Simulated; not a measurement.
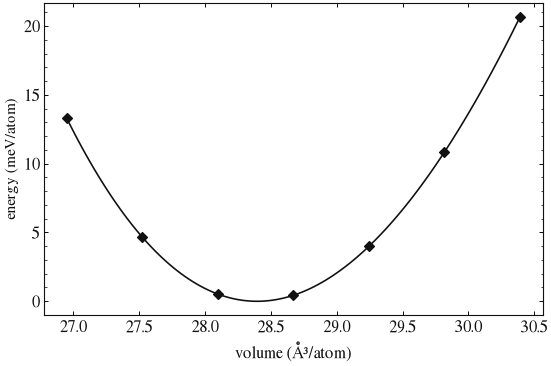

The picture above shows the energy against volume for PbSe, space group Fm-3m (No. 225).

The given structure:
```
Pb Se
1.0
     0.00000    3.06065    3.06065
     3.06065    0.00000    3.06065
     3.06065    3.06065    0.00000
Pb Se
1 1
Direct
  0.00000 0.00000 0.00000
  0.50000 0.50000 0.50000
```

How it was computed, with an electronic-structure code: all-electron LAPW DFT, no spin polarisation; energies at scaled volumes of the given cell, shape and fractions fixed, counted from the fit's minimum, third-order Birch-Murnaghan fit. Level: PBEsol.

- k mesh: 8×8×8
- occupations: Fermi–Dirac
- smearing width: 0.05 eV
- potentials: all electron LAPW, scalar relativistic
- program settings: basis error eV/atom 0.0005

This calculation gives: equilibrium volume 28.39 Å³/atom and bulk modulus 53.0 GPa.

Now Pb is replaced by Mg on all its sites, which gives MgSe in the same structure. What happens?

The equilibrium volume falls from 28.39 to 20.23 Å³/atom (−29 %) and the bulk modulus rises from 53.0 to 64.8 GPa (+22 %).

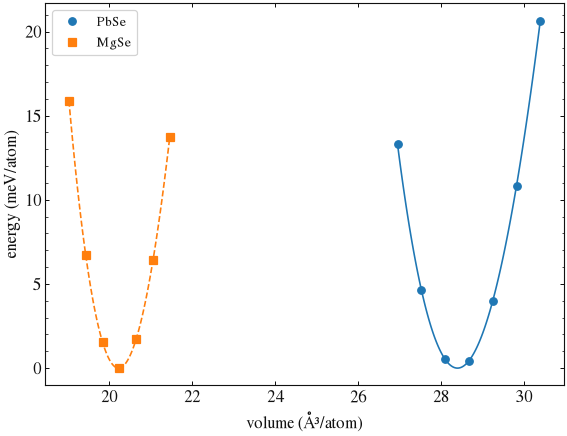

The two results together.

For PbSe, limits of the calculation: spin-orbit coupling left out, heavy elements.

V0 and the bulk modulus come from third-order Birch–Murnaghan fits.

Timing: of two timed runs behind this (PBEsol equation of state; inputs of 2 atoms), the shorter took 19 s of wall time and the longer 79 s, on one thread of Intel Xeon 6975P-C (Granite Rapids) or Intel Xeon Platinum 8259CL (Skylake/Cascade Lake). The hosts were shared, and the program was a development build.
